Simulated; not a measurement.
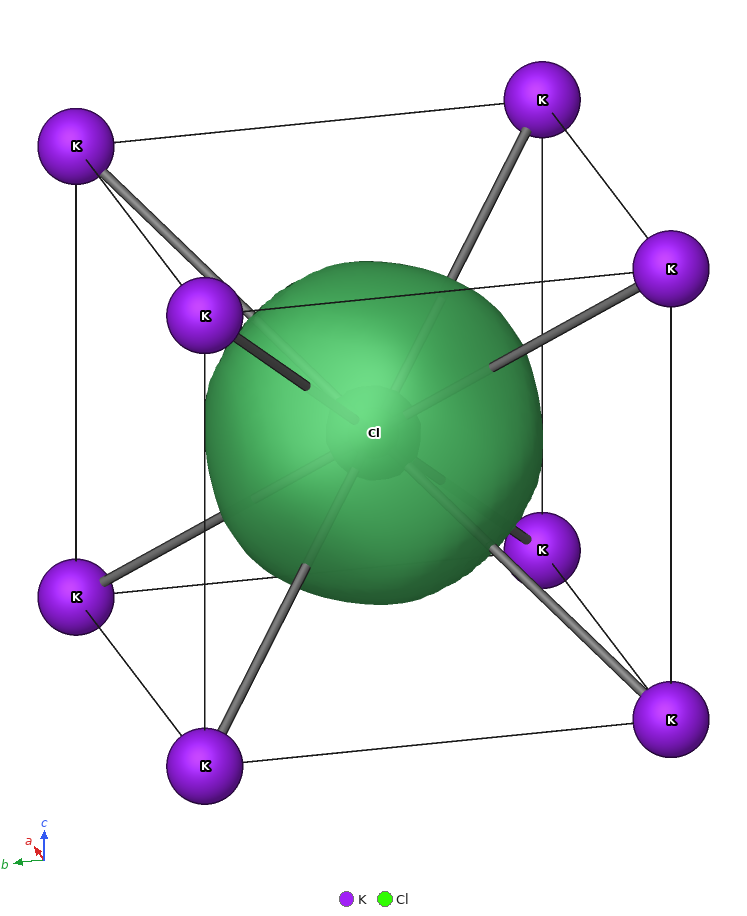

Figure 1: KCl. Isosurface of the electron localisation function at 0.65 (green), seen at an oblique angle. Only the valence region is drawn (cores and ρ < 0.01 e/Å³ removed). Sticks mark near contacts.

Space group Pm-3m; a cell that goes back to a database of computed crystals (as listed there, or changed since), not necessarily the ambient phase.

All numbers below come from Kohn-Sham DFT of a periodic cell, PBE, built-in PAW.

In a PAW calculation such maps are meaningful between the atoms, not at the nuclei.

Input file:

```
crystal:
  lattice:
    - [3.7608230702, 0.0, 0.0]
    - [0.0, 3.7608230702, 0.0]
    - [0.0, 0.0, 3.7608230702]
  atoms:
    - { symbol: K, position: [0.0, 0.0, 0.0] }
    - { symbol: Cl, position: [0.5, 0.5, 0.5] }
hamiltonian:
  xc: pbe
  pseudopotentials: { kind: paw }
kpoints:
  mp_grid: { grid: [7, 7, 7] }
scf:
  occupations: { method: fermi_dirac, width: 0.05 }
output:
  forces: true
  stress: true
  eigenvalues: true
  write_density: true
  write_potential: true
  elf: true
  volumetric_format: npy
```

Run with:

```sh
dft run input.yaml --threads 2 --pin off --max-ram 5120MiB --backend cpu --events-out ev --progress --plain --runs-dir out
```

Below, planes, directions and counts refer to the conventional cell (a = 3.76 Å, b = 3.76 Å, c = 3.76 Å, α = 90.00°, β = 90.00°, γ = 90.00°).

Where are the electrons localised?

The surface consists of one region wrapped around Cl (its valence shell), counted in one cell of 2 atoms. Any copies at cell faces, edges or corners count once. Profiles from the grid: K–Cl (3.26 Å): the ELF is about 0.05 at the midpoint (an ionic contact with no shared pair).

Does the calculation make it a metal, or give it a gap?

It is gapped, with a Kohn–Sham gap of 5.1 eV at the computed k-points (the band edges may lie off the mesh, which would make the gap smaller).

Timing: the PBE single point behind this (2 atoms in its input) needed 0.74 s of wall time on 2 threads of Arm Neoverse V1, with a peak memory of 0.28 GiB. The host was shared, so the time is rough. The program was a development build.
